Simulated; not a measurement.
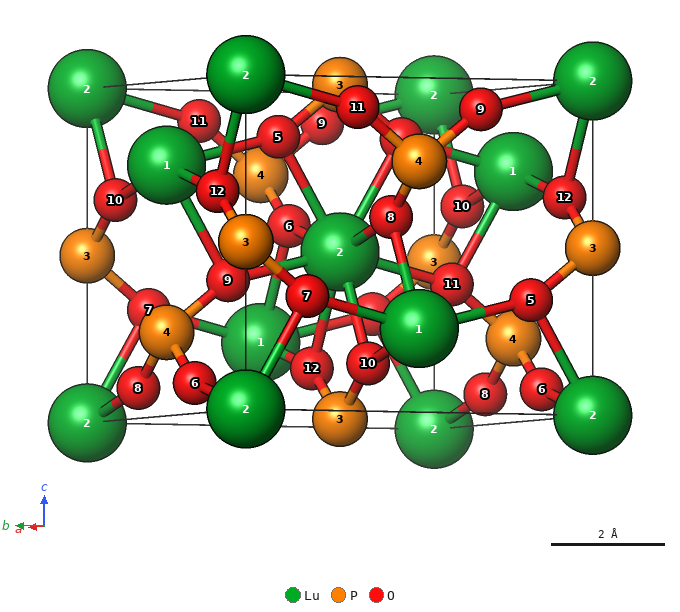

The input geometry (ball-and-stick view of the cell 2 times as large as that of the calculation, set on its symmetry axes, seen at an oblique angle; atoms are numbered from 1 in the order of the input).

# LuPO4: field-gradient calculation

System: LuPO4 (I4₁/amd, 12 atoms in the cell).
Method: DFT, PBE, plane waves, PAW, no spin polarisation.

The structure derives from an entry of the Crystallography Open Database. Some settings of this run were made unusual or wrong on purpose. Figures and captions count atoms from 1; the log counts them from 0 in places.

Input file
```yaml
crystal:
  lattice:
    - [-3.3957, 3.3957, 2.97925]
    - [3.3957, -3.3957, 2.97925]
    - [3.3957, 3.3957, -2.97925]
  atoms:
    - { symbol: Lu, position: [0.75, 0.25, 0.5] }
    - { symbol: Lu, position: [0.0, 0.0, 0.0] }
    - { symbol: P, position: [0.5, 0.5, 0.0] }
    - { symbol: P, position: [0.25, 0.75, 0.5] }
    - { symbol: O, position: [0.5185, 0.341, 0.1775] }
    - { symbol: O, position: [0.091, 0.4135, 0.3225] }
    - { symbol: O, position: [0.1635, 0.341, 0.8225] }
    - { symbol: O, position: [0.091, 0.7685, 0.6775] }
    - { symbol: O, position: [0.2315, 0.909, 0.3225] }
    - { symbol: O, position: [0.659, 0.4815, 0.8225] }
    - { symbol: O, position: [0.5865, 0.909, 0.6775] }
    - { symbol: O, position: [0.659, 0.8365, 0.1775] }
kpoints:
  mp_grid: { grid: [6, 6, 6] }
scf:
  occupations: { method: fermi_dirac, width: 0.02 }
  max_iter: 80
hamiltonian:
  xc: pbe
  pseudopotentials: { kind: paw, frozen_core: stored }
output:
  forces: true
  stress: true
  populations: true
  efg: { quadrupole_moments_barn: { Lu: 3.49, O: -0.02558 } }
basis:
  ecutrho_ratio: 2
```

Machine: 1 thread of AMD EPYC (Zen 4), 64 GiB of memory available, shared host.

Launched with:
```bash
dft run input.yaml --threads 1 --pin off --max-ram 3072MiB --backend cpu --events-out ev --progress --plain --runs-dir out
```

The program's output
```
Warning: basis.ecutrho_ratio = 2 (ecutrho = 840 eV) is below the records' recommended 1680 eV
settings of this run that can trade accuracy for cost: basis.ecutrho_ratio < 4. Do not mix this run's numbers with those of runs without the same settings; the input reference describes each key
Lu: projections on atomic orbitals take those of the free atom [Kr 4d10] 4f14 5s2 5p6 5d1 6s2, of charge +0.00 (hamiltonian.pseudopotentials.projection_atoms); the dataset's partial waves leave at most 5.1e-5 of an orbital's norm unspanned inside its sphere
Lu: output.efg is read without spin–orbit coupling, which moves field gradients at and beside such atoms by some per cent and up to a factor of two; PAW files take it under magnetization.noncollinear and magnetization.spin_orbit
Engine: dft, x86_64-unknown-linux-gnu
Pseudopotentials: kind: paw
Pseudopotential: Lu, paw, valence charge 25, recommended cutoff 420 eV (normal), Lu.paw
Pseudopotential: P, paw, valence charge 5, recommended cutoff 420 eV (normal), P.paw
Pseudopotential: O, paw, valence charge 6, recommended cutoff 420 eV (normal), O.paw
Functional definition: PBE
  parameter kappa = 0.804
  parameter beta = 0.06672455060314922
  exchange = pbe_x(kappa = kappa, mu = beta*pi^2/3)
  correlation = pbe_c(beta = beta)
Crystal: 12 atoms, lattice volume = 137.412 Å³
Basis set: ecut = 420 eV, 2725 PW (Γ), exchange–correlation on 64×64×64 points (8 copies of the dense FFT grid, shifted against one another)
Bands: 66, of which v1, the nominal top of the filled ones, is band 54 counted from 1 (53 counted from 0)
Symmetry: 16 space group operations
Space group: I41/amd (ITA 141), of the structure as read, at distance tolerance 5.2e-5 Å
k-points: 30 of 216
Non-local potential: Lu, projectors of the file, l = 0: 3, l = 1: 2, l = 2: 2, l = 3: 3
Non-local potential: P, projectors of the file, l = 0: 2, l = 1: 2, l = 2: 2
Non-local potential: O, projectors of the file, l = 0: 2, l = 1: 2, l = 2: 1
PAW form: soft (Blöchl's): semilocal exchange-correlation on the pseudo side does not see the compensation charge
PAW one-centre angular grid: Lu, 590 points (default); XC on 64 Gauss nodes
PAW one-centre angular grid: P, 110 points (default); XC on 64 Gauss nodes
PAW one-centre angular grid: O, 110 points (default); XC on 64 Gauss nodes
Initial density: superposition of atomic densities (neutral atoms: chi_scale 0, normalization atom), corrected by the library's trained network
Initial wavefunctions: pseudopotential atomic-orbital guess
Functional: x = pbe(κ = 0.804, μ = 0.2195149727645171), c = pbe(β = 0.06672455060314922)
SCF iter   1: F=—  HF=-35531.407201 eV  |F-HF|=—  |Δ(HF+E_count)|=         —  Δρ=3.19e-3  dr2=1.85e-3  ethr=1.77e-3  ⟨swp⟩=7.8  Hψ=9997  notcnv=0  defer=20
preconditioner: auto → Resta (q_TF=auto, 2.621 Å⁻¹)  ε∞=5.1  [insulator: Δε(μ)=6.187 eV  Ē_g=15.936 eV  σ=0.020 eV  W_gap=1.00  n_scr=46 (ndim 8)  ℏωp=32.3 eV  f_vac=0.078  D(μ)=0.00/eV (n_scr^D=0)  ε∞_Penn≈5.1]
SCF iter   2: F=—  HF=-35531.408189 eV  |F-HF|=—  |Δ(HF+E_count)|=   9.88e-4  Δρ=1.68e-3  dr2=5.95e-4  ethr=1.71e-6  ⟨swp⟩=3.2  Hψ=5296  notcnv=0  defer=137
SCF iter   3: F=—  HF=-35531.408453 eV  |F-HF|=—  |Δ(HF+E_count)|=   2.64e-4  Δρ=3.28e-4  dr2=8.98e-5  ethr=5.51e-7  ⟨swp⟩=2.0  Hψ=3614  notcnv=0  defer=137
SCF iter   4: F=—  HF=-35531.408391 eV  |F-HF|=—  |Δ(HF+E_count)|=   6.29e-5  Δρ=1.05e-4  dr2=1.48e-5  ethr=8.32e-8  ⟨swp⟩=3.0  Hψ=3759  notcnv=0  defer=137
SCF iter   5: F=—  HF=-35531.408647 eV  |F-HF|=—  |Δ(HF+E_count)|=   2.57e-4  Δρ=6.42e-5  dr2=5.22e-6  ethr=1.37e-8  ⟨swp⟩=2.0  Hψ=3479  notcnv=0  defer=137
SCF iter   6: F=—  HF=-35531.408651 eV  |F-HF|=—  |Δ(HF+E_count)|=   3.66e-6  Δρ=2.44e-5  dr2=7.88e-7  ethr=4.83e-9  ⟨swp⟩=2.0  Hψ=3449  notcnv=0  defer=137
SCF iter   7: F=—  HF=-35531.408651 eV  |F-HF|=—  |Δ(HF+E_count)|=   3.63e-7  Δρ=1.34e-5  dr2=3.28e-7  ethr=7.30e-10  ⟨swp⟩=2.0  Hψ=3168  notcnv=0  defer=137
SCF iter   8: F=-35531.408651 eV  HF=-35531.408651 eV  |F-HF|=9.68e-9  |Δ(HF+E_count)|=   1.39e-8  Δρ=3.55e-6  dr2=1.80e-8  ethr=9.26e-11  ⟨swp⟩=13.1  Hψ=11819  notcnv=0
SCF 1 converged in 8 iterations: F = -35531.408651 eV  dr2 = 1.80e-8
  greatest PAW one-centre occupation: 0.998 electrons in one spin orbital (limit 2), on the Lu atom at site 0 (counted from 0), in its partial waves of l = 0
```

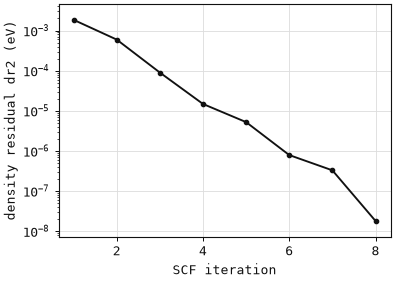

Convergence of the self-consistent field: density residual dr2 against the SCF iteration. The residual falls at every step.

```
SCF converged after 8 iterations
Free energy (F): -35531.408651 eV
Harris-Foulkes:  -35531.408651 eV  (|F-HF|=9.68e-9)
Internal energy: -35531.408651 eV  (E = F + TS)
E sigma→0 (E₀):  -35531.408651 eV
Fermi energy:    11.673972 eV
--- Per-component energies (eV) ---
  E_band       = -74.884747
  E_kinetic    = 2422.334300
  E_local      = -17574.780451  (includes V_loc(G=0)·N_el)
  E_nonlocal   = 1600.156579
  E_hartree    = 7240.472917
  E_xc         = -1160.381745
  E_vxc        = -1405.561579  (∫ρ·V_xc dr)
  E_paw        = -17155.705852  (= ΣΔE_a)
  E_vpaw       = 401.863621  (= ΣTr[D̂ρ^β])
  E_aug_tail   = 0.155110  (compensation charges beyond the density's cutoff)
  E_ewald      = -10903.659509
  E_smearing   = -0.000000  (= −TS)
  E_closure    = 0.000000  (closes the sum)
  Σ components = -35531.408651   (vs F -35531.408651, Δ=0.00e0)
--- Forces (eV/Å), atoms counted from 1 ---
  atom   1  Lu     0.00000000     0.00000000     0.00000000
  atom   2  Lu     0.00000000    -0.00000000     0.00000000
  atom   3  P      0.00000000    -0.00000000     0.00000000
  atom   4  P     -0.00000000    -0.00000000     0.00000000
  atom   5  O      0.00000000     0.54799018    -0.68048301
  atom   6  O     -0.54799018    -0.00000000    -0.68048301
  atom   7  O      0.00000000    -0.54799018    -0.68048301
  atom   8  O      0.54799018    -0.00000000    -0.68048301
  atom   9  O      0.00000000    -0.54799018     0.68048301
  atom  10  O     -0.54799018    -0.00000000     0.68048301
  atom  11  O      0.00000000     0.54799018     0.68048301
  atom  12  O      0.54799018    -0.00000000     0.68048301
  max |Σ_I F_I| component: 1.11e-16 eV/Å
--- Stress (GPa, compression-positive) ---
        7.215433       0.000000       0.000000
        0.000000       7.215433      -0.000000
        0.000000      -0.000000       8.693707
  P = ⅓ Tr σ = 7.7082 GPa (77.082 kbar)
--- PAW observables at the nuclei: V_zz in 10²¹ V/m², potentials from the cell's mean, atoms counted from 1 ---
  atom   1  Lu V_zz =    -2.038675   η = 0.0000   by run symmetry: allowed   C_q = -172.0394 MHz
            electrostatic potential = -13866.644275 V   contact ρ = none
  atom   2  Lu V_zz =    -2.038675   η = 0.0000   by run symmetry: allowed   C_q = -172.0394 MHz
            electrostatic potential = -13866.644275 V   contact ρ = none
  atom   3  P  V_zz =    -0.587556   η = 0.0000   by run symmetry: allowed
            electrostatic potential = -1493.776199 V   contact ρ = none
  atom   4  P  V_zz =    -0.587556   η = 0.0000   by run symmetry: allowed
            electrostatic potential = -1493.776199 V   contact ρ = none
  atom   5  O  V_zz =    +8.840334   η = 0.2641   by run symmetry: allowed   C_q = -5.4679 MHz
            electrostatic potential = -625.268649 V   contact ρ = none
  atom   6  O  V_zz =    +8.840334   η = 0.2641   by run symmetry: allowed   C_q = -5.4679 MHz
            electrostatic potential = -625.268649 V   contact ρ = none
  atom   7  O  V_zz =    +8.840334   η = 0.2641   by run symmetry: allowed   C_q = -5.4679 MHz
            electrostatic potential = -625.268649 V   contact ρ = none
  atom   8  O  V_zz =    +8.840334   η = 0.2641   by run symmetry: allowed   C_q = -5.4679 MHz
            electrostatic potential = -625.268649 V   contact ρ = none
  atom   9  O  V_zz =    +8.840334   η = 0.2641   by run symmetry: allowed   C_q = -5.4679 MHz
            electrostatic potential = -625.268649 V   contact ρ = none
  atom  10  O  V_zz =    +8.840334   η = 0.2641   by run symmetry: allowed   C_q = -5.4679 MHz
            electrostatic potential = -625.268649 V   contact ρ = none
  atom  11  O  V_zz =    +8.840334   η = 0.2641   by run symmetry: allowed   C_q = -5.4679 MHz
            electrostatic potential = -625.268649 V   contact ρ = none
  atom  12  O  V_zz =    +8.840334   η = 0.2641   by run symmetry: allowed   C_q = -5.4679 MHz
            electrostatic potential = -625.268649 V   contact ρ = none
--- Band table (eV; the first three rows and the last of 30) ---
  k-point 0: bands = ["-44.7111", "-44.7017", "-15.6879", "-15.6879", "-15.6438", "-15.5714", "-15.4535", "-15.4535", "-12.0791", "-11.5291", "-9.1991", "-9.1684", "-8.9369", "-8.9369", "-8.7865", "-8.7865", "0.1255", "1.3476", "2.6041", "2.9547", "2.9547", "3.4547", "3.9751", "3.9751", "4.3905", "4.8364", "5.3889", "5.5342", "5.5960", "5.5960", "6.3835", "6.3835", "6.5708", "6.5708", "6.6070", "6.6070", "6.6137", "6.6757", "6.6806", "6.7000", "6.7595", "6.8654", "6.8654", "6.8842", "7.2502", "7.4623", "7.4797", "7.4797", "7.8080", "7.8080", "8.1216", "8.1390", "8.1390", "8.5736", "14.7610", "15.3357", "16.3001", "16.3043", "16.3043", "16.3305", "16.7021", "16.7021", "17.1008", "17.2687", "18.1918", "18.8699"]
  k-point 1: bands = ["-44.7105", "-44.7023", "-15.7120", "-15.6773", "-15.6009", "-15.5990", "-15.4761", "-15.4443", "-12.0122", "-11.5359", "-9.1726", "-9.1585", "-8.9731", "-8.9546", "-8.8436", "-8.8112", "0.3030", "1.4227", "2.7193", "2.9005", "2.9223", "3.5676", "3.8067", "3.8156", "4.5247", "4.9386", "5.4540", "5.5542", "5.5823", "5.6130", "6.3675", "6.4299", "6.5353", "6.5502", "6.5822", "6.6008", "6.6123", "6.6750", "6.6883", "6.7033", "6.7553", "6.8092", "6.8460", "6.8490", "7.1865", "7.3214", "7.3882", "7.4211", "7.7313", "7.7849", "8.1176", "8.1450", "8.1450", "8.4923", "15.1345", "15.1502", "16.0306", "16.2127", "16.2774", "16.4404", "16.5231", "16.9658", "17.2958", "17.7365", "18.4370", "18.6777"]
  k-point 2: bands = ["-44.7088", "-44.7040", "-15.7219", "-15.6556", "-15.6455", "-15.5325", "-15.5312", "-15.4453", "-11.8496", "-11.5743", "-9.1295", "-9.1074", "-9.0399", "-8.9929", "-8.9663", "-8.8791", "0.7607", "1.5143", "2.8241", "2.9634", "3.0260", "3.4197", "3.4710", "3.6321", "4.8283", "5.1608", "5.2637", "5.6518", "5.8333", "5.8344", "6.1761", "6.4622", "6.5061", "6.5229", "6.5651", "6.5850", "6.5959", "6.6268", "6.6944", "6.7026", "6.7267", "6.7550", "6.7748", "6.8364", "6.9473", "7.0105", "7.1351", "7.1882", "7.7885", "7.8553", "8.0540", "8.1130", "8.1647", "8.3139", "14.9891", "15.4744", "16.0157", "16.1649", "16.2917", "16.4458", "16.4833", "17.4465", "17.5632", "18.3948", "18.4894", "18.7957"]
  k-point 29: bands = ["-44.7064", "-44.7064", "-15.7072", "-15.7072", "-15.6131", "-15.6131", "-15.4394", "-15.4394", "-11.7681", "-11.7681", "-9.2419", "-9.2419", "-8.8644", "-8.8644", "-8.8639", "-8.8639", "0.8649", "0.8649", "2.8481", "2.8481", "3.3321", "3.3321", "3.8992", "3.8992", "4.9696", "4.9696", "5.3967", "5.3967", "6.2545", "6.2545", "6.4381", "6.4381", "6.4632", "6.4632", "6.5504", "6.5504", "6.6958", "6.6958", "6.7077", "6.7077", "6.7232", "6.7232", "6.7941", "6.7941", "6.8484", "6.8484", "7.3375", "7.3375", "7.5276", "7.5276", "7.6289", "7.6289", "7.9970", "7.9970", "16.0066", "16.0066", "16.3684", "16.3684", "16.7110", "16.7110", "16.8527", "16.8527", "17.2693", "17.2693", "18.5433", "18.5433"]
--- Löwdin populations: 12 sites ---
  site symbol       q [e]
     0     Lu     23.8731
     1     Lu     23.8731
     2      P      2.8048
     3      P      2.8048
     4      O      6.7226
     5      O      6.7226
     6      O      6.7226
     7      O      6.7226
     8      O      6.7226
     9      O      6.7226
    10      O      6.7226
    11      O      6.7226
  spilling = 0.007994 (of n_electrons = 108.000000)
settings of this run that can trade accuracy for cost: basis.ecutrho_ratio < 4. Do not mix this run's numbers with those of runs without the same settings; the input reference describes each key
```

File populations.tsv
```
# site	symbol	l	j	q
# orbitals = lowdin
# n_electrons = 108.000000
# spilling = 0.007994
# projection_atom_Lu: [Kr 4d10] 4f14 5s2 5p6 5d1 6s2
0	Lu	0_5S	-	1.986865
0	Lu	0_6S	-	0.346975
0	Lu	1_5P	-	5.985300
0	Lu	2_5D	-	1.558968
0	Lu	3_4F	-	13.994950
1	Lu	0_5S	-	1.986865
1	Lu	0_6S	-	0.346975
1	Lu	1_5P	-	5.985300
1	Lu	2_5D	-	1.558968
1	Lu	3_4F	-	13.994950
2	P	0_3S	-	0.765496
2	P	1_3P	-	2.039314
3	P	0_3S	-	0.765496
3	P	1_3P	-	2.039314
4	O	0_2S	-	1.652126
4	O	1_2P	-	5.070482
5	O	0_2S	-	1.652126
5	O	1_2P	-	5.070482
6	O	0_2S	-	1.652126
6	O	1_2P	-	5.070482
7	O	0_2S	-	1.652126
7	O	1_2P	-	5.070482
8	O	0_2S	-	1.652126
8	O	1_2P	-	5.070482
9	O	0_2S	-	1.652126
9	O	1_2P	-	5.070482
10	O	0_2S	-	1.652126
10	O	1_2P	-	5.070482
11	O	0_2S	-	1.652126
11	O	1_2P	-	5.070482
```

Outcome

```tsv
quantity	value
outcome	converged
space group (tolerance 0.01 Å)	I4₁/amd (141)
electrons treated	108
free energy	−35531.4087 eV
Fermi energy	11.674 eV
gap on the k-point mesh	6.19 eV
pressure	7.71 GPa
field gradient V_zz (10²¹ V/m²)	Lu −2.04, Lu −2.04, P −0.59, P −0.59, O 8.84, O 8.84, O 8.84, O 8.84 (the first 8 of 12 sites)
largest force (length of the vector), held atoms and coordinates included	0.874 eV/Å
wall time	20 s
peak memory	0.58 GiB
```

What went wrong

The input was spoiled on purpose: a density cutoff below the usual four times the waves' (`basis.ecutrho_ratio`). The density grid cannot represent the products of the waves. The program still converged; that alone doesn't make its numbers results for the intended system. Warnings of the run: the cutoff is below the recommended one; the field gradients leave out spin–orbit coupling.
